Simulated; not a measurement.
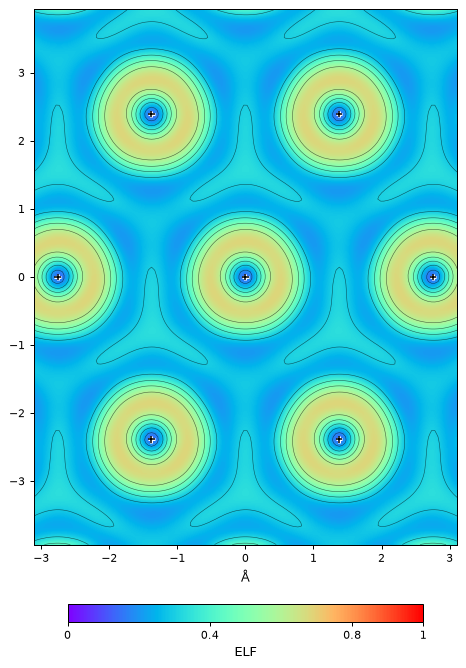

The electron localisation function on a plane through atoms (crosses mark nuclei in the plane).

Computed with DFT, PBEsol, PAW with the program's default frozen-core files, scalar-relativistic.

Candidates:
A. Ru, a = 2.76 Å, b = 2.76 Å, c = 4.28 Å, α = 90.00°, β = 90.00°, γ = 120.00°. Space group P6₃/mmc; changed on purpose from its base cell (equal xx and yy strain of +2 %, PAW files); computed pressure about −17 GPa in this cell; computed without spin polarisation.
B. ZrS₂, a = 3.60 Å, b = 3.63 Å, c = 5.85 Å, α = 91.15°, β = 90.43°, γ = 119.13°. Space group P-1; changed on purpose from its base cell (equal xy, yz and zx shear strains of +2 %, PAW files).
C. ZnS, a = 3.77 Å, b = 3.77 Å, c = 6.23 Å, α = 90.00°, β = 90.00°, γ = 120.00°. Space group P6₃mc; changed on purpose from its base cell (equal xx and yy strain of -1 %, PAW files); not relaxed (largest force 0.4 eV/Å).

Q: Which system is this?

A: Candidate A: Ru on the (001) plane of the conventional cell, which holds Ru. Ru–Ru (2.76 Å): the ELF is about 0.30 at the midpoint.

Time and hardware: 3 timed runs behind this (inputs of 2 to 4 atoms) took 2.5 to 14 s of wall time each, on one thread of Intel Xeon 6975P-C (Granite Rapids). Launch command of the longest: `dft run input.yaml --threads 1 --pin off --max-ram 6144MiB --backend cpu --events-out ev --progress --plain --runs-dir out`. The hosts were shared, and the program was a development build.
